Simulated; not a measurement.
```cif
data_structure
_symmetry_space_group_name_H-M 'P 1'
_symmetry_Int_Tables_number 1
_cell_length_a 2.5395
_cell_length_b 2.5395
_cell_length_c 25.7742
_cell_angle_alpha 90.000
_cell_angle_beta 90.000
_cell_angle_gamma 90.000
_cell_volume 166.22
loop_
_atom_site_label
_atom_site_type_symbol
_atom_site_fract_x
_atom_site_fract_y
_atom_site_fract_z
_atom_site_occupancy
Co1 Co 0.50000 0.50000 0.29099 1
Co2 Co 0.00000 0.00000 0.36066 1
Co3 Co 0.50000 0.50000 0.43033 1
Co4 Co 0.00000 0.00000 0.50000 1
Co5 Co 0.50000 0.50000 0.56967 1
Co6 Co 0.00000 0.00000 0.63934 1
Co7 Co 0.50000 0.50000 0.70901 1
```

Not relaxed (largest force 0.7 eV/Å); the program warned that a starting moment wasn't kept; spin-polarised.

Method: Kohn-Sham DFT of a periodic cell, PBE, built-in PAW.

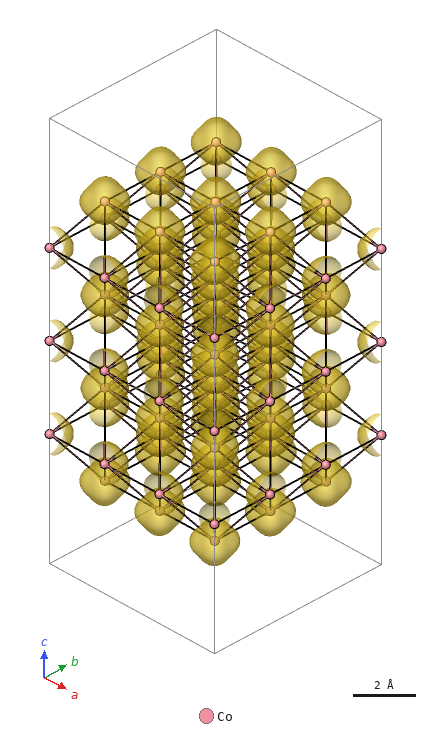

Co (slab). Isosurface of the spin density at +0.2 e/Å³ (yellow), seen at an oblique angle. Sticks mark near contacts.

The density is the valence pseudo-density of a PAW calculation; it isn't the true density close to the nuclei.

**Where is the spin, and how is it ordered?**

The largest spin moments sit on Co: +1.9 μB (×2) and +1.8 μB (×5) in one cell of 7 atoms: parallel main moments (a ferromagnetic arrangement) in this solution. The cell of the calculation (7 atoms) carries 12.4 μB of net spin moment.

Run time: the PBE single point behind this (7 atoms in its input) took 41 s of wall time on 4 threads of Arm Neoverse V2, with a peak memory of 0.87 GiB. Command: `dft run input.yaml --threads 4 --pin off --max-ram 11264MiB --backend cpu --events-out ev --progress --plain --runs-dir out`. The host was shared, so the time is rough. The program was a development build.
